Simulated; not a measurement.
Cell and atoms:

```yaml
crystal:
  lattice:
    - [4.06540, 0.00000, 0.00000]
    - [-2.03270, 3.52074, 0.00000]
    - [0.00000, 0.00000, 20.37287]
  atoms:
    - { symbol: La, position: [0.33333, 0.66667, 0.90793] }
    - { symbol: La, position: [0.00000, 0.00000, 0.75874] }
    - { symbol: O, position: [0.33333, 0.66667, 0.79001] }
    - { symbol: O, position: [0.00000, 0.00000, 0.87666] }
    - { symbol: F, position: [0.66667, 0.33333, 0.70461] }
    - { symbol: F, position: [0.66667, 0.33333, 0.96206] }
    - { symbol: La, position: [0.00000, 0.00000, 0.24126] }
    - { symbol: La, position: [0.66667, 0.33333, 0.09207] }
    - { symbol: O, position: [0.00000, 0.00000, 0.12334] }
    - { symbol: O, position: [0.66667, 0.33333, 0.20999] }
    - { symbol: F, position: [0.33333, 0.66667, 0.03794] }
    - { symbol: F, position: [0.33333, 0.66667, 0.29539] }
    - { symbol: La, position: [0.66667, 0.33333, 0.57460] }
    - { symbol: La, position: [0.33333, 0.66667, 0.42540] }
    - { symbol: O, position: [0.66667, 0.33333, 0.45667] }
    - { symbol: O, position: [0.33333, 0.66667, 0.54333] }
    - { symbol: F, position: [0.00000, 0.00000, 0.37128] }
    - { symbol: F, position: [0.00000, 0.00000, 0.62872] }
```

Q: Say what kind of structure these coordinates give.

A: The structure is one of LaOF. The structure has R-3m (No. 166) symmetry and a rhombohedral (trigonal R) lattice. One cell contains 6 La, 6 O, 6 F, 18 atoms in all. La bonds to four O and four F in a distorted cubic arrangement (2.40 to 2.43 Å to O, 2.59 to 2.65 Å to F). O is linked to four La in a distorted tetrahedral arrangement at 2.40 to 2.43 Å. The neighbours of F are four La in a distorted tetrahedral arrangement at 2.59 to 2.65 Å. The bonds build a three-dimensional framework.

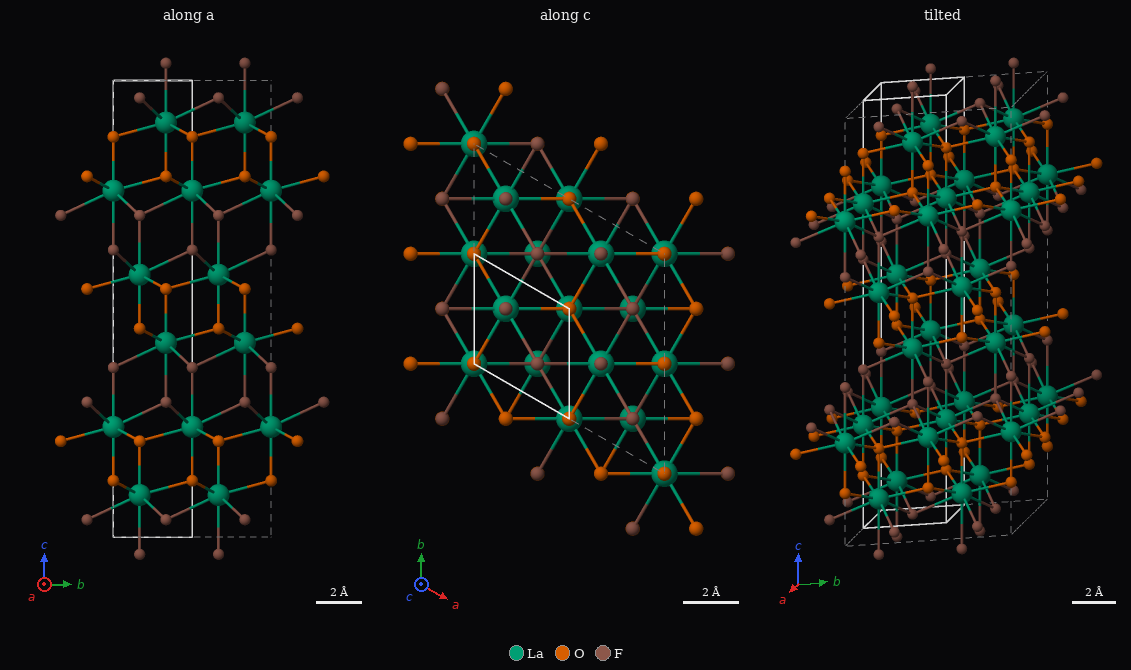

The figure gives a ball-and-stick picture of the atoms, viewed along the a axis, along the c axis and slightly off an axis. The drawing covers 2×2×1 cells, and the solid lines enclose one conventional unit cell. Some atoms of the next cells are drawn as well.

Provenance: a structure as deposited in the Crystallography Open Database. Earlier steps of the study may have refined or changed the cell and positions. The program was used for an electronic-structure calculation on it.

Timing: the PBE single point with spin-orbit coupling behind this (6 atoms in its input) took 41 s (wall time) on 4 threads of Arm Neoverse V2, with a peak memory of 1.1 GiB. The command was `dft run input.yaml --threads 4 --pin off --max-ram 8192MiB --backend cpu --events-out ev --progress --plain --runs-dir out`. The host was shared, and the program was a development build.
